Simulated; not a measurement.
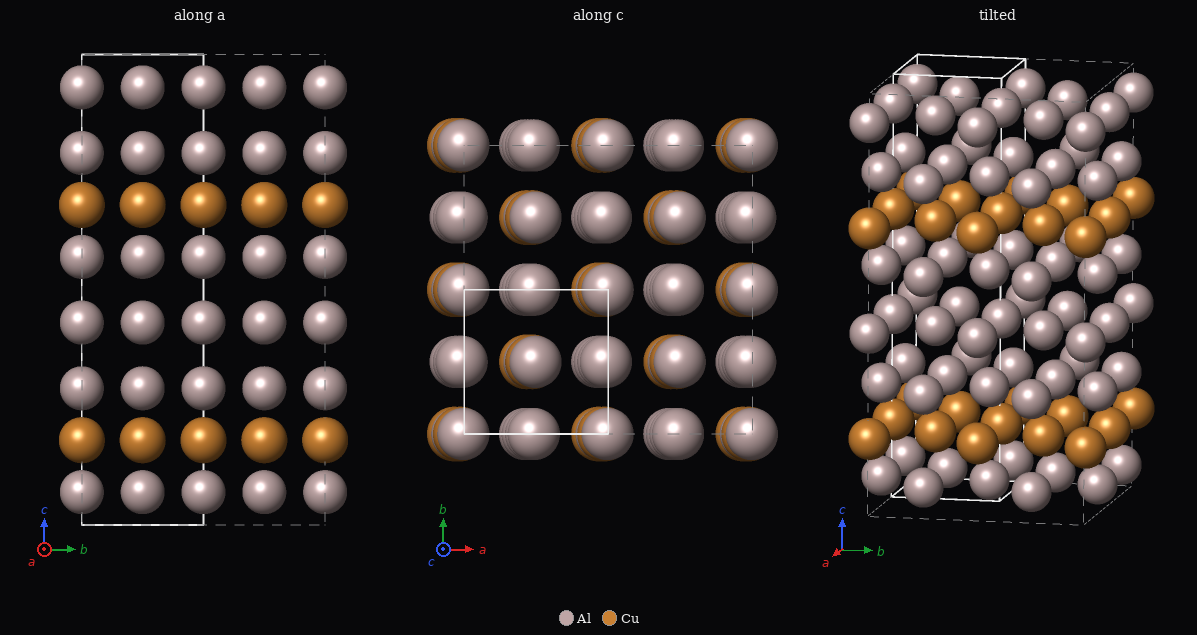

The figure gives a spheres-only picture of the atoms, viewed along the a axis, along the c axis and slightly off an axis. A block of 2×2×1 cells is shown, with one conventional unit cell in solid outline.

- The stoichiometry is Al3Cu.
- The symmetry is that of Cm (No. 8), on a base-centred monoclinic lattice.
- It has 16 atoms to the cell (12 Al, 4 Cu).

Starting structure: a structure listed in the Materials Project. The cell was then strained or its atoms displaced on purpose. It went into a calculation with the program.

Cost: the PBEsol single point behind this (8 atoms in its input) needed 74 s of wall time on 2 threads of Arm Neoverse V2, with a peak memory of 0.89 GiB. The host was shared, and the program was a development build.
